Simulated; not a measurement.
# Energy of C along a shift of atoms along one path

System: C (P1, 4 atoms in the cell).
Method: DFT PBE+D3(BJ), scalar-relativistic, plane waves, PAW, PAW set soft_1, no spin polarisation.

The 5 runs differ only in the geometry, by a shift of atoms along one path in a fixed cell. The shift s is measured from run 3: C1 moves along the Cartesian direction (0.00, 0.00, −1.00), and C2, C3 and C4 with it in fixed proportion. The structure derives from an entry of the Crystallography Open Database.

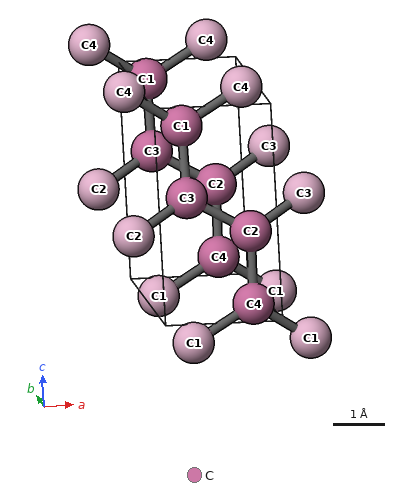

Figure 1. The structure of run 3 (ball-and-stick view of the cell of the calculation, seen slightly off an axis; neighbours outside the cell are drawn fainter; atoms are numbered from 1 in the order of the input).

**Input of run 3**
```yaml
crystal:
  lattice:
    - [-1.2327815062, 2.1341012746, 0.0]
    - [-1.2327815062, 0.0, -3.3978816559]
    - [-3.6983445185, -2.1341012746, 0.0]
  atoms:
    - { symbol: C, position: [0.2408282478, 0.0371995553, 0.9073934145] }
    - { symbol: C, position: [0.759261552, -0.0371995553, 0.4259099855] }
    - { symbol: C, position: [0.2457417625, 0.0169516938, 0.5791428953] }
    - { symbol: C, position: [0.7541684377, -0.0169516938, 0.0875537047] }
basis:
  ecutwfc: 520.0
kpoints:
  mp_grid: { grid: [14, 10, 8] }
hamiltonian:
  xc: pbe
  pseudopotentials: { kind: paw, paw: { folder: soft_1 } }
  dispersion: d3bj
scf:
  occupations: { method: gaussian, width: 0.03 }
output:
  forces: true
  stress: true
  eigenvalues: true
```

Command:
```bash
dft run input.yaml --threads 4 --pin off --max-ram 8192MiB --backend cpu --events-out ev --progress --plain --runs-dir out
```

Run 4 differs from it as follows:
```diff
-    - { symbol: C, position: [0.2408282478, 0.0371995553, 0.9073934145] }
-    - { symbol: C, position: [0.759261552, -0.0371995553, 0.4259099855] }
-    - { symbol: C, position: [0.2457417625, 0.0169516938, 0.5791428953] }
-    - { symbol: C, position: [0.7541684377, -0.0169516938, 0.0875537047] }
+    - { symbol: C, position: [0.2383265905, 0.047323486, 0.9048669741] }
+    - { symbol: C, position: [0.7617632093, -0.047323486, 0.4284364259] }
+    - { symbol: C, position: [0.2482434198, 0.006827763, 0.5816693357] }
+    - { symbol: C, position: [0.7516667804, -0.006827763, 0.0850272643] }
```

**Results, with one run withheld**

| run | shift s of C1 (Å) | free energy per atom, from the lowest run given (meV) | pressure (GPa) | gap on the mesh (eV) | force along the path (eV/Å) |
| --- | --- | --- | --- | --- | --- |
| 1 | −0.0344 | 0.00 | −2.60 | 0.47 | 0.000 |
| 2 | −0.0172 | 1.33 | −2.66 | 0.47 | −0.621 |
| 3 | 0.0000 | 5.35 | −2.82 | 0.45 | −1.248 |
| 4 | 0.0344 | ? | ? | ? | ? |
| 5 | 0.0516 | 33.95 | −3.92 | 0.35 | −3.211 |

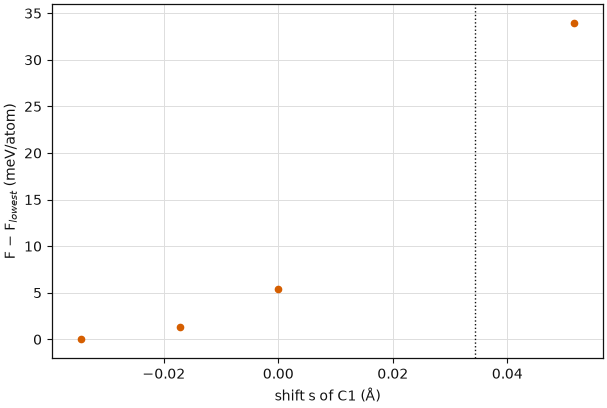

Figure 2. Free energy per atom of the runs given; the dotted line marks run 4.

Fit the runs given and predict run 4.

A quadratic polynomial in the coordinate, fitted to the 4 runs given, misses them by at most 0.02 meV per atom. With x = s − 0.0000, it reads F = 5.361 + 315 x + 4632.3 x² (meV per atom). At run 4 it gives 21.68 meV per atom, and the run itself gives 21.60. The slope of the fit gives a force −dF/ds of −2.535 eV/Å along the path (summed over the atoms that move), and the printed forces give −2.539 eV/Å. The fit has its minimum at s = −0.0340 Å. The gap on the mesh goes, without turning, from 0.47 eV in run 1 to 0.35 eV in run 5; run 4 has 0.39 eV. These are gaps of this functional on this mesh, which can miss the band edges; they aren't the measured gap.

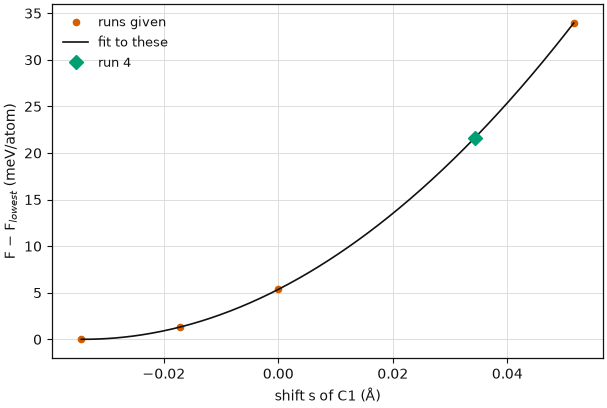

Figure 3. The fit and the withheld run.

**Output, shortened to warnings, some set-up lines, iterations and results (run 4)**
```
Basis set: ecut = 520 eV, 977 PW (Γ), exchange–correlation on 40×54×64 points (8 copies of the dense FFT grid, shifted against one another)
Symmetry: 1 space group operations
k-points: 564 of 1120 (time reversal used)
Initial density: superposition of atomic densities (chi_scale 0.1, normalization cell)
[...]
SCF iter   1: F=—  HF=-1005.996236 eV  |F-HF|=—  |Δ(HF+E_count)|=         —  Δρ=1.25e-1  dr2=4.85e0  ethr=3.10e-3  ⟨swp⟩=6.1  Hψ=40219  notcnv=0
SCF iter   2: F=—  HF=-1004.132967 eV  |F-HF|=—  |Δ(HF+E_count)|=    1.86e0  Δρ=4.78e-2  dr2=5.64e-1  ethr=3.10e-3  ⟨swp⟩=3.0  Hψ=19588  notcnv=0
SCF iter   3: F=—  HF=-1003.948577 eV  |F-HF|=—  |Δ(HF+E_count)|=   1.84e-1  Δρ=6.61e-3  dr2=5.04e-3  ethr=3.10e-3  ⟨swp⟩=2.7  Hψ=16086  notcnv=0
SCF iter   4: F=—  HF=-1003.950304 eV  |F-HF|=—  |Δ(HF+E_count)|=   1.73e-3  Δρ=5.05e-4  dr2=9.16e-5  ethr=3.15e-5  ⟨swp⟩=2.5  Hψ=14527  notcnv=0
SCF iter   5: F=—  HF=-1003.950304 eV  |F-HF|=—  |Δ(HF+E_count)|=   7.61e-7  Δρ=1.15e-4  dr2=2.83e-6  ethr=5.72e-7  ⟨swp⟩=2.3  Hψ=10864  notcnv=0
SCF iter   6: F=—  HF=-1003.950306 eV  |F-HF|=—  |Δ(HF+E_count)|=   2.11e-6  Δρ=3.26e-5  dr2=1.75e-7  ethr=6.25e-10  ⟨swp⟩=7.9  Hψ=43527  notcnv=0
SCF iter   7: F=-1003.950306 eV  HF=-1003.950306 eV  |F-HF|=3.95e-9  |Δ(HF+E_count)|=   2.32e-7  Δρ=4.50e-6  dr2=9.12e-9  ethr=6.25e-10  ⟨swp⟩=6.0  Hψ=34026  notcnv=0
SCF 1 converged in 7 iterations: F = -1003.950306 eV  dr2 = 9.12e-9
SCF converged after 7 iterations
Free energy (F): -1003.950306 eV
Harris-Foulkes:  -1003.950306 eV  (|F-HF|=3.95e-9)
Internal energy: -1003.950306 eV  (E = F + TS)
E sigma→0 (E₀):  -1003.950306 eV
Fermi energy:    6.928478 eV
--- Per-component energies (eV) ---
  E_band       = -34.452316
  E_kinetic    = 352.293754
  E_local      = -586.564362  (includes V_loc(G=0)·N_el)
  E_nonlocal   = 93.677579
  E_hartree    = 184.019321
  E_xc         = -187.392427
  E_vxc        = -230.757340  (∫ρ·V_xc dr)
  E_paw        = -400.205366  (= ΣΔE_a)
  E_vpaw       = -31.140807  (= ΣTr[D̂ρ^β])
  E_aug_tail   = 0.000002  (compensation charges beyond the density's cutoff)
  E_ewald      = -459.159434
  E_disp       = -0.619372  (pairwise vdW)
  E_smearing   = -0.000000  (= −TS)
  E_closure    = -0.000000  (closes the sum)
  Σ components = -1003.950306   (vs F -1003.950306, Δ=0.00e0)
--- Forces (eV/Å), atoms counted from 1 ---
  atom   1  C     -0.18572671    -0.12305759     2.28492324
  atom   2  C     -0.19794414    -0.12422673    -2.28301666
  atom   3  C      0.19022073     0.12480550     1.01336173
  atom   4  C      0.19345221     0.12247967    -1.01528179
  max |Σ_I F_I| component: 1.35e-5 eV/Å
--- Stress (GPa, compression-positive) ---
       -4.159989      -1.133047      -0.239101
       -1.133045      -3.107582      -0.054481
       -0.239102      -0.054481      -3.103530
  P = ⅓ Tr σ = -3.4570 GPa (-34.570 kbar)
```

Run times: 5 timed runs behind this (PBE+D3(BJ) single point; inputs of 4 atoms) took 4.3 to 9.5 s of wall time each (median 9.4 s), on 4 threads of Arm Neoverse V2. The hosts were shared, and the program was a development build.
